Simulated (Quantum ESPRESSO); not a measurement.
**HfPbO3: band-structure run (part 1 of 2)**

HfPbO3 (Pm-3m, 5 atoms in the cell), computed with Kohn-Sham DFT of a periodic cell, PBEsol, GBRV 1.5 PBEsol, no spin polarisation (Quantum ESPRESSO 7.5).

The structure derives from a Materials Project entry.

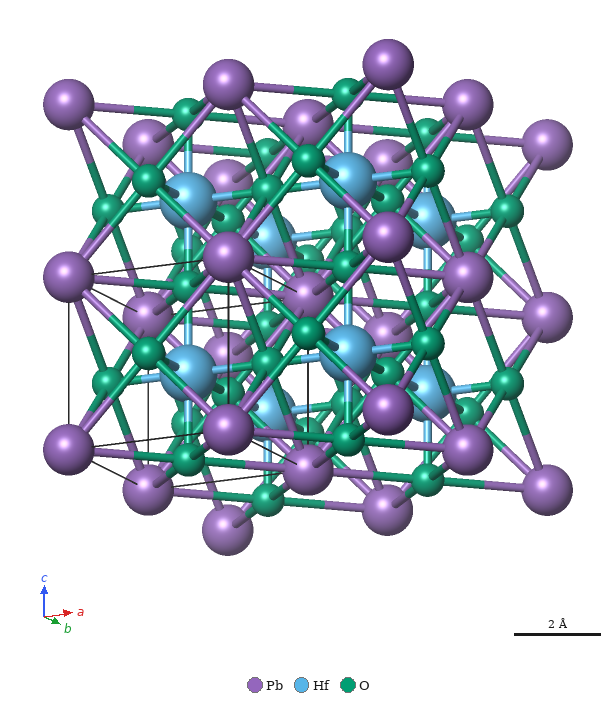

Fig. 1: The structure as given in the input (ball-and-stick view of the cell of the calculation, repeated 2 × 2 × 2, seen at an oblique angle). An atom can appear more than once, as a periodic image.

### Input file
```
&CONTROL
  calculation = 'scf'
  prefix = 'pwscf'
  outdir = './tmp'
  pseudo_dir = './pseudo'
  tprnfor = .true.
  tstress = .true.
  disk_io = 'low'
/
&SYSTEM
  ibrav = 0
  nat = 5
  ntyp = 3
  ecutwfc = 45
  ecutrho = 360
  nbnd = 31
  occupations = 'smearing'
  smearing = 'fd'
  degauss = 0.00367493
/
&ELECTRONS
  conv_thr = 1d-09
  electron_maxstep = 120
  mixing_beta = 0.5
/
ATOMIC_SPECIES
Pb   207.2000 pb_pbesol_v1.uspp.F.UPF
Hf   178.4900 hf_pbesol_v1.uspp.F.UPF
O     15.9990 o_pbesol_v1.2.uspp.F.UPF
CELL_PARAMETERS angstrom
   4.1554810000    0.0000000000    0.0000000000
   0.0000000000    4.1554810000    0.0000000000
   0.0000000000    0.0000000000    4.1554810000
ATOMIC_POSITIONS crystal
Pb     0.0000000000    0.0000000000    0.0000000000
Hf     0.5000000000    0.5000000000    0.5000000000
O      0.5000000000    0.5000000000    0.0000000000
O      0.5000000000    0.0000000000    0.5000000000
O      0.0000000000    0.5000000000    0.5000000000
K_POINTS automatic
7 7 7 0 0 0
```

### File bands_first_try.in
```
&CONTROL
  calculation = 'bands'
  prefix = 'pwscf'
  outdir = './tmp'
  pseudo_dir = './pseudo'
  disk_io = 'low'
  verbosity = 'high'
/
&SYSTEM
  ibrav = 0
  nat = 5
  ntyp = 3
  ecutwfc = 45
  ecutrho = 360
  nbnd = 31
  occupations = 'smearing'
  smearing = 'fd'
  degauss = 0.00367493
/
&ELECTRONS
  conv_thr = 1d-08
  electron_maxstep = 120
  mixing_beta = 0.5
  diago_full_acc = .true.
  startingwfc = 'random'
/
ATOMIC_SPECIES
Pb   207.2000 pb_pbesol_v1.uspp.F.UPF
Hf   178.4900 hf_pbesol_v1.uspp.F.UPF
O     15.9990 o_pbesol_v1.2.uspp.F.UPF
CELL_PARAMETERS angstrom
   4.1554810000    0.0000000000    0.0000000000
   0.0000000000    4.1554810000    0.0000000000
   0.0000000000    0.0000000000    4.1554810000
ATOMIC_POSITIONS crystal
Pb     0.0000000000    0.0000000000    0.0000000000
Hf     0.5000000000    0.5000000000    0.5000000000
O      0.5000000000    0.5000000000    0.0000000000
O      0.5000000000    0.0000000000    0.5000000000
O      0.0000000000    0.5000000000    0.5000000000
K_POINTS crystal
60
 0.0000000000  0.0000000000  0.0000000000 1
 0.0000000000  0.0714285714  0.0000000000 1
 0.0000000000  0.1428571429  0.0000000000 1
 0.0000000000  0.2142857143  0.0000000000 1
 0.0000000000  0.2857142857  0.0000000000 1
 0.0000000000  0.3571428571  0.0000000000 1
 0.0000000000  0.4285714286  0.0000000000 1
 0.0000000000  0.5000000000  0.0000000000 1
 0.0714285714  0.5000000000  0.0000000000 1
 0.1428571429  0.5000000000  0.0000000000 1
 0.2142857143  0.5000000000  0.0000000000 1
 0.2857142857  0.5000000000  0.0000000000 1
 0.3571428571  0.5000000000  0.0000000000 1
 0.4285714286  0.5000000000  0.0000000000 1
 0.5000000000  0.5000000000  0.0000000000 1
 0.4545454545  0.4545454545  0.0000000000 1
 0.4090909091  0.4090909091  0.0000000000 1
 0.3636363636  0.3636363636  0.0000000000 1
 0.3181818182  0.3181818182  0.0000000000 1
 0.2727272727  0.2727272727  0.0000000000 1
 0.2272727273  0.2272727273  0.0000000000 1
 0.1818181818  0.1818181818  0.0000000000 1
 0.1363636364  0.1363636364  0.0000000000 1
 0.0909090909  0.0909090909  0.0000000000 1
 0.0454545455  0.0454545455  0.0000000000 1
 0.0000000000  0.0000000000  0.0000000000 1
 0.0357142857  0.0357142857  0.0357142857 1
 0.0714285714  0.0714285714  0.0714285714 1
 0.1071428571  0.1071428571  0.1071428571 1
 0.1428571429  0.1428571429  0.1428571429 1
 0.1785714286  0.1785714286  0.1785714286 1
 0.2142857143  0.2142857143  0.2142857143 1
 0.2500000000  0.2500000000  0.2500000000 1
 0.2857142857  0.2857142857  0.2857142857 1
 0.3214285714  0.3214285714  0.3214285714 1
 0.3571428571  0.3571428571  0.3571428571 1
 0.3928571429  0.3928571429  0.3928571429 1
 0.4285714286  0.4285714286  0.4285714286 1
 0.4642857143  0.4642857143  0.4642857143 1
 0.5000000000  0.5000000000  0.5000000000 1
 0.4545454545  0.5000000000  0.4545454545 1
 0.4090909091  0.5000000000  0.4090909091 1
 0.3636363636  0.5000000000  0.3636363636 1
 0.3181818182  0.5000000000  0.3181818182 1
 0.2727272727  0.5000000000  0.2727272727 1
 0.2272727273  0.5000000000  0.2272727273 1
 0.1818181818  0.5000000000  0.1818181818 1
 0.1363636364  0.5000000000  0.1363636364 1
 0.0909090909  0.5000000000  0.0909090909 1
 0.0454545455  0.5000000000  0.0454545455 1
 0.0000000000  0.5000000000  0.0000000000 1
 0.5000000000  0.5000000000  0.0000000000 1
 0.5000000000  0.5000000000  0.0625000000 1
 0.5000000000  0.5000000000  0.1250000000 1
 0.5000000000  0.5000000000  0.1875000000 1
 0.5000000000  0.5000000000  0.2500000000 1
 0.5000000000  0.5000000000  0.3125000000 1
 0.5000000000  0.5000000000  0.3750000000 1
 0.5000000000  0.5000000000  0.4375000000 1
 0.5000000000  0.5000000000  0.5000000000 1
```

### File bands.in
```
&CONTROL
  calculation = 'bands'
  prefix = 'pwscf'
  outdir = './tmp'
  pseudo_dir = './pseudo'
  disk_io = 'low'
  verbosity = 'high'
/
&SYSTEM
  ibrav = 0
  nat = 5
  ntyp = 3
  ecutwfc = 45
  ecutrho = 360
  nbnd = 31
  occupations = 'smearing'
  smearing = 'fd'
  degauss = 0.00367493
/
&ELECTRONS
  conv_thr = 1d-08
  electron_maxstep = 120
  mixing_beta = 0.5
  diago_full_acc = .true.
/
ATOMIC_SPECIES
Pb   207.2000 pb_pbesol_v1.uspp.F.UPF
Hf   178.4900 hf_pbesol_v1.uspp.F.UPF
O     15.9990 o_pbesol_v1.2.uspp.F.UPF
CELL_PARAMETERS angstrom
   4.1554810000    0.0000000000    0.0000000000
   0.0000000000    4.1554810000    0.0000000000
   0.0000000000    0.0000000000    4.1554810000
ATOMIC_POSITIONS crystal
Pb     0.0000000000    0.0000000000    0.0000000000
Hf     0.5000000000    0.5000000000    0.5000000000
O      0.5000000000    0.5000000000    0.0000000000
O      0.5000000000    0.0000000000    0.5000000000
O      0.0000000000    0.5000000000    0.5000000000
K_POINTS crystal
60
 0.0000000000  0.0000000000  0.0000000000 1
 0.0000000000  0.0714285714  0.0000000000 1
 0.0000000000  0.1428571429  0.0000000000 1
 0.0000000000  0.2142857143  0.0000000000 1
 0.0000000000  0.2857142857  0.0000000000 1
 0.0000000000  0.3571428571  0.0000000000 1
 0.0000000000  0.4285714286  0.0000000000 1
 0.0000000000  0.5000000000  0.0000000000 1
 0.0714285714  0.5000000000  0.0000000000 1
 0.1428571429  0.5000000000  0.0000000000 1
 0.2142857143  0.5000000000  0.0000000000 1
 0.2857142857  0.5000000000  0.0000000000 1
 0.3571428571  0.5000000000  0.0000000000 1
 0.4285714286  0.5000000000  0.0000000000 1
 0.5000000000  0.5000000000  0.0000000000 1
 0.4545454545  0.4545454545  0.0000000000 1
 0.4090909091  0.4090909091  0.0000000000 1
 0.3636363636  0.3636363636  0.0000000000 1
 0.3181818182  0.3181818182  0.0000000000 1
 0.2727272727  0.2727272727  0.0000000000 1
 0.2272727273  0.2272727273  0.0000000000 1
 0.1818181818  0.1818181818  0.0000000000 1
 0.1363636364  0.1363636364  0.0000000000 1
 0.0909090909  0.0909090909  0.0000000000 1
 0.0454545455  0.0454545455  0.0000000000 1
 0.0000000000  0.0000000000  0.0000000000 1
 0.0357142857  0.0357142857  0.0357142857 1
 0.0714285714  0.0714285714  0.0714285714 1
 0.1071428571  0.1071428571  0.1071428571 1
 0.1428571429  0.1428571429  0.1428571429 1
 0.1785714286  0.1785714286  0.1785714286 1
 0.2142857143  0.2142857143  0.2142857143 1
 0.2500000000  0.2500000000  0.2500000000 1
 0.2857142857  0.2857142857  0.2857142857 1
 0.3214285714  0.3214285714  0.3214285714 1
 0.3571428571  0.3571428571  0.3571428571 1
 0.3928571429  0.3928571429  0.3928571429 1
 0.4285714286  0.4285714286  0.4285714286 1
 0.4642857143  0.4642857143  0.4642857143 1
 0.5000000000  0.5000000000  0.5000000000 1
 0.4545454545  0.5000000000  0.4545454545 1
 0.4090909091  0.5000000000  0.4090909091 1
 0.3636363636  0.5000000000  0.3636363636 1
 0.3181818182  0.5000000000  0.3181818182 1
 0.2727272727  0.5000000000  0.2727272727 1
 0.2272727273  0.5000000000  0.2272727273 1
 0.1818181818  0.5000000000  0.1818181818 1
 0.1363636364  0.5000000000  0.1363636364 1
 0.0909090909  0.5000000000  0.0909090909 1
 0.0454545455  0.5000000000  0.0454545455 1
 0.0000000000  0.5000000000  0.0000000000 1
 0.5000000000  0.5000000000  0.0000000000 1
 0.5000000000  0.5000000000  0.0625000000 1
 0.5000000000  0.5000000000  0.1250000000 1
 0.5000000000  0.5000000000  0.1875000000 1
 0.5000000000  0.5000000000  0.2500000000 1
 0.5000000000  0.5000000000  0.3125000000 1
 0.5000000000  0.5000000000  0.3750000000 1
 0.5000000000  0.5000000000  0.4375000000 1
 0.5000000000  0.5000000000  0.5000000000 1
```

Machine: 2 threads of Intel Xeon @ 2.50GHz (Skylake/Cascade Lake), 16 GiB of memory available, shared host.

Run as:
```bash
OMP_NUM_THREADS=1 mpirun -n 2 pw.x -nk 2 -in pw.in > pw.out
OMP_NUM_THREADS=1 mpirun -n 2 pw.x -nk 2 -in bands_first_try.in > bands_first_try.out
OMP_NUM_THREADS=1 mpirun -n 2 pw.x -nk 2 -in bands.in > bands.out
```

### What the program printed
```
This program is part of the open-source Quantum ESPRESSO suite
     for quantum simulation of materials; please cite
         "P. Giannozzi et al., J. Phys.:Condens. Matter 21 395502 (2009);
         "P. Giannozzi et al., J. Phys.:Condens. Matter 29 465901 (2017);
         "P. Giannozzi et al., J. Chem. Phys. 152 154105 (2020);
          URL
     in publications or presentations arising from this work. More details at

     Message from routine setup:
     using ibrav=0 with symmetry is DISCOURAGED, use correct ibrav instead

     K-points division:     npool     =       2
     Subspace diagonalization in iterative solution of the eigenvalue problem:
     a serial algorithm will be used

     G-vector sticks info
     --------------------
     sticks:   dense  smooth     PW     G-vecs:    dense   smooth      PW
     Sum        1765     885    261                55803    19837    3191

     Using Slab Decomposition

     bravais-lattice index     =            0
     lattice parameter (alat)  =       7.8527  a.u.
     unit-cell volume          =     484.2398 (a.u.)^3
     number of atoms/cell      =            5
     number of atomic types    =            3
     number of electrons       =        44.00
     number of Kohn-Sham states=           31
     kinetic-energy cutoff     =      45.0000  Ry
     charge density cutoff     =     360.0000  Ry
     scf convergence threshold =      1.0E-09
     mixing beta               =       0.5000
     number of iterations used =            8  plain     mixing
     Exchange-correlation= SLA  PW   PSX  PSC
                           (   1   4  10   8   0   0   0)

     celldm(1)=   7.852721  celldm(2)=   0.000000  celldm(3)=   0.000000
     celldm(4)=   0.000000  celldm(5)=   0.000000  celldm(6)=   0.000000

     crystal axes: (cart. coord. in units of alat)
               a(1) = (   1.000000   0.000000   0.000000 )
               a(2) = (   0.000000   1.000000   0.000000 )
               a(3) = (   0.000000   0.000000   1.000000 )

     reciprocal axes: (cart. coord. in units 2 pi/alat)
               b(1) = (  1.000000  0.000000  0.000000 )
               b(2) = (  0.000000  1.000000  0.000000 )
               b(3) = (  0.000000  0.000000  1.000000 )

     PseudoPot. # 1 for Pb read from file:
     pb_pbesol_v1.uspp.F.UPF
     Pseudo is Ultrasoft + core correction, Zval = 14.0
     Generated by new atomic code, or converted to UPF format
     Using radial grid of  899 points,  6 beta functions with:
                l(1) =   0
                l(2) =   0
                l(3) =   1
                l(4) =   1
                l(5) =   2
                l(6) =   2
     Q(r) pseudized with  6 coefficients,  rinner =    1.000   1.000   1.000
                                                       1.000   1.000

     PseudoPot. # 2 for Hf read from file:
     hf_pbesol_v1.uspp.F.UPF
     Pseudo is Ultrasoft + core correction, Zval = 12.0
     Generated by new atomic code, or converted to UPF format
     Using radial grid of  921 points,  8 beta functions with:
                l(1) =   0
                l(2) =   0
                l(3) =   0
                l(4) =   1
                l(5) =   1
                l(6) =   2
                l(7) =   2
                l(8) =   3
     Q(r) pseudized with  6 coefficients,  rinner =    1.200   1.200   1.200
                                                       1.200   1.200   1.200
                                                       1.200

     PseudoPot. # 3 for O  read from file:
     o_pbesol_v1.2.uspp.F.UPF
     Pseudo is Ultrasoft + core correction, Zval =  6.0
     Generated by new atomic code, or converted to UPF format
     Using radial grid of  737 points,  5 beta functions with:
                l(1) =   0
                l(2) =   0
                l(3) =   1
                l(4) =   1
                l(5) =   2
     Q(r) pseudized with  8 coefficients,  rinner =    0.900   0.900   0.900
                                                       0.900   0.900

     atomic species   valence    mass     pseudopotential
     Pb               14.00   207.20000     Pb( 1.00)
     Hf               12.00   178.49000     Hf( 1.00)
     O                 6.00    15.99900     O ( 1.00)

     48 Sym. Ops., with inversion, found

   Cartesian axes

     site n.     atom                  positions (alat units)
         1        Pb     tau(   1) = (   0.0000000   0.0000000   0.0000000  )
         2        Hf     tau(   2) = (   0.5000000   0.5000000   0.5000000  )
         3        O      tau(   3) = (   0.5000000   0.5000000   0.0000000  )
         4        O      tau(   4) = (   0.5000000   0.0000000   0.5000000  )
         5        O      tau(   5) = (   0.0000000   0.5000000   0.5000000  )

     number of k points=    20  Fermi-Dirac smearing, width (Ry)=  0.0037
                       cart. coord. in units 2pi/alat
        k(    1) = (   0.0000000   0.0000000   0.0000000), wk =   0.0058309
        k(    2) = (   0.0000000   0.0000000   0.1428571), wk =   0.0349854
        k(    3) = (   0.0000000   0.0000000   0.2857143), wk =   0.0349854
        k(    4) = (   0.0000000   0.0000000   0.4285714), wk =   0.0349854
        k(    5) = (   0.0000000   0.1428571   0.1428571), wk =   0.0699708
        k(    6) = (   0.0000000   0.1428571   0.2857143), wk =   0.1399417
        k(    7) = (   0.0000000   0.1428571   0.4285714), wk =   0.1399417
        k(    8) = (   0.0000000   0.2857143   0.2857143), wk =   0.0699708
        k(    9) = (   0.0000000   0.2857143   0.4285714), wk =   0.1399417
        k(   10) = (   0.0000000   0.4285714   0.4285714), wk =   0.0699708
        k(   11) = (   0.1428571   0.1428571   0.1428571), wk =   0.0466472
        k(   12) = (   0.1428571   0.1428571   0.2857143), wk =   0.1399417
        k(   13) = (   0.1428571   0.1428571   0.4285714), wk =   0.1399417
        k(   14) = (   0.1428571   0.2857143   0.2857143), wk =   0.1399417
        k(   15) = (   0.1428571   0.2857143   0.4285714), wk =   0.2798834
        k(   16) = (   0.1428571   0.4285714   0.4285714), wk =   0.1399417
        k(   17) = (   0.2857143   0.2857143   0.2857143), wk =   0.0466472
        k(   18) = (   0.2857143   0.2857143   0.4285714), wk =   0.1399417
        k(   19) = (   0.2857143   0.4285714   0.4285714), wk =   0.1399417
        k(   20) = (   0.4285714   0.4285714   0.4285714), wk =   0.0466472

     Dense  grid:    55803 G-vectors     FFT dimensions: (  48,  48,  48)

     Smooth grid:    19837 G-vectors     FFT dimensions: (  36,  36,  36)

     Check: negative core charge=   -0.000004

     Initial potential from superposition of free atoms
```

The PBEsol band structure behind this (5 atoms in its input) took 2.5 min on 2 MPI ranks of Intel Xeon Platinum 8259CL (Skylake/Cascade Lake). The machine was shared with other jobs, which can slow a run.
